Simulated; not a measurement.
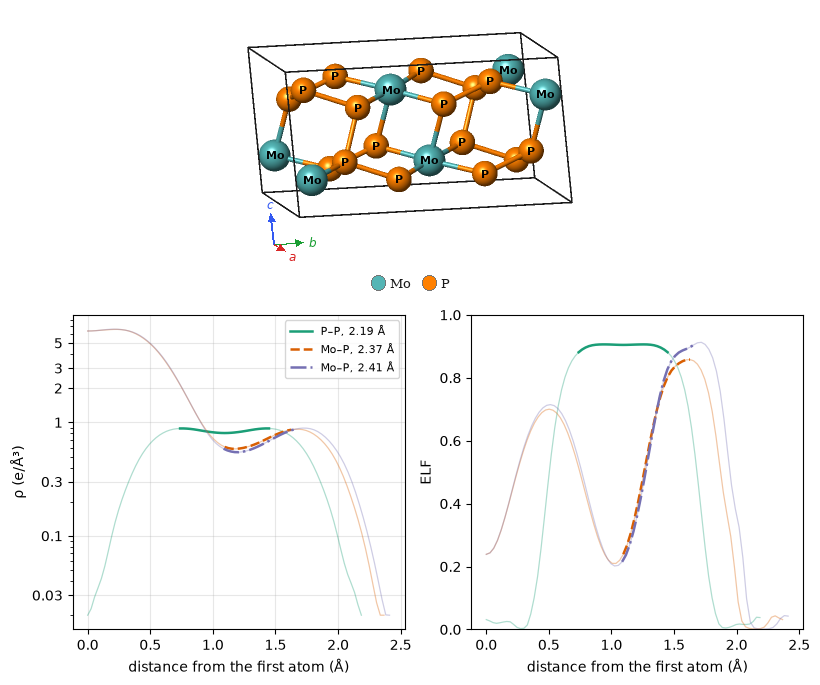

*MoP4. Valence pseudo-density and ELF along straight lines between neighbouring atoms. Thin, pale parts lie inside the atomic spheres. The structure is drawn too.*

Space group C2/c; computed without spin polarisation.

These are results of an electronic-structure code, DFT LDA, scalar-relativistic, plane waves, PAW, not measurements.

The density is the valence pseudo-density of a PAW calculation; it isn't the true density close to the nuclei.

What can be read from the curves?

P–P (2.19 Å): ρ is about 0.8 e/Å³ halfway; the ELF peaks at about 0.90 between the atoms.
Mo–P (2.37 Å): the density is about 0.58 e/Å³ at the midpoint; the ELF peaks at about 0.85 in the valence shell of P, 0.7 Å from its nucleus, and is about 0.35 at the midpoint.
Mo–P (2.41 Å): ρ is about 0.55 e/Å³ halfway; the ELF peaks at about 0.90 in the valence shell of P, 0.7 Å from its nucleus, and is about 0.35 at the midpoint.

A run of the LDA cell relaxation behind this (10 atoms in its input) took 4.3 min of wall time on 4 threads of Intel Xeon at 2.5 GHz (Skylake/Cascade Lake), with a peak memory of 1.1 GiB. The host was shared with other jobs. The program was a development build.
